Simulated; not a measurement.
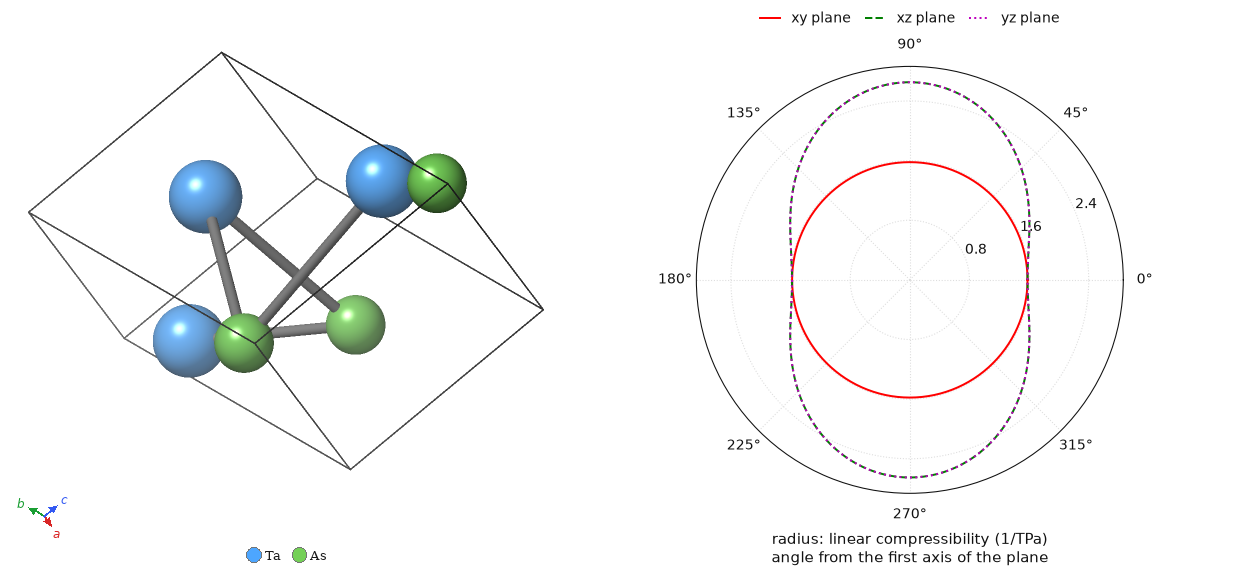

The picture above shows the linear compressibility under hydrostatic pressure as a function of direction in the xy, xz and yz planes for TaAs, space group I4_1md (No. 109). The cell is drawn beside the plot.

Structure:
```xyz
4
Lattice="-1.7218 1.7218 5.8679 1.7218 -1.7218 5.8679 1.7218 1.7218 -5.8679" Properties=species:S:1:pos:R:3 pbc="T T T"
Ta    0.0000    0.0000    5.8676
Ta    1.7218    0.0000    2.9336
As    0.0000    0.0000    0.9698
As    0.0000    1.7218    3.9037
```

Calculation: plane-wave DFT, no spin polarisation; elastic constants in Voigt order on the axes of the given cell. Level: PBEsol.

k mesh 10×10×10; occupations Fermi–Dirac; smearing width 0.05 eV; potentials built-in PAW; wave cutoff 420 eV; density cutoff 1680 eV; program settings xc grid level 2, xc grid task forces.

Question: How much does each axis shrink under pressure?

Answer: The linear compressibility is 1.58, 1.58 and 2.65 1/TPa along x, y and z.

Caveats: cell stressed by over 3 GPa.
